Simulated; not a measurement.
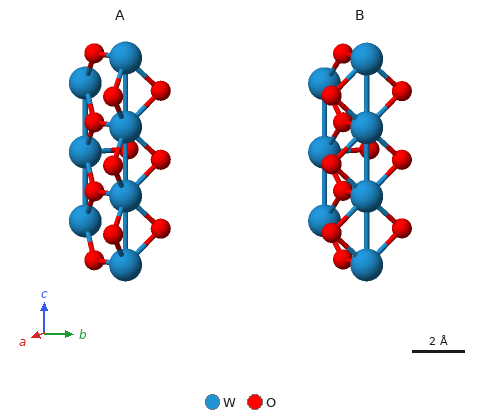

Two geometries of a wire of composition WO₂, drawn at one scale. One is the start of a relaxation, the other its converged end. A ball-and-stick model of the atoms within 5.0 Å of the atom that moves most (axes of the 3 repeat of the cell, with the vacuum cut short (origin shifted)), seen slightly off an axis.

Computed with DFT PBE, scalar-relativistic, plane waves, PAW. Set-up: plane-wave cutoff 420 eV; k-point mesh 1 × 1 × 20; occupations gaussian; smearing width 0.05 eV; no spin polarisation; cell relaxed at fixed a, b, alpha, beta, gamma; force threshold 0.02 eV/Å; at most 45 steps.

Q: Which one is relaxed?

A: Structure A is the relaxed one. Case: wire along [0 0 1], 27 atoms a period. The largest moves, 0.96 Å, are those of O atoms. By element the largest moves are O 0.96 Å, W 0.13 Å. Along the periodic axis the drawn cell goes c 8.100 → 8.146 Å (+0.6 %). Among the contacts that change: O–W 2.057 → 1.951 Å, O–W 1.982 → 1.909 Å, O–W 1.982 → 1.929 Å, O–W 2.057 → 2.007 Å. Among the angles between lasting bonds that change: W–O–W 139.0° → 132.7°, W–O–W 82.1° → 88.2°. The energy falls by 5.088 eV per cell of the calculation in 11 accepted moves (12 points after the start). The largest force component goes from 4.2 to 0.0071 eV/Å. The SCF was repeated once at an unchanged geometry on a basis and grid sized afresh for the cell, which shifted the energy by 8.5 meV per cell of the calculation at most. Cost: 5.2 min on 4 threads of AMD EPYC 9R45 96-Core Processor (Zen 5) (shared host), peak memory 4.4 GiB.
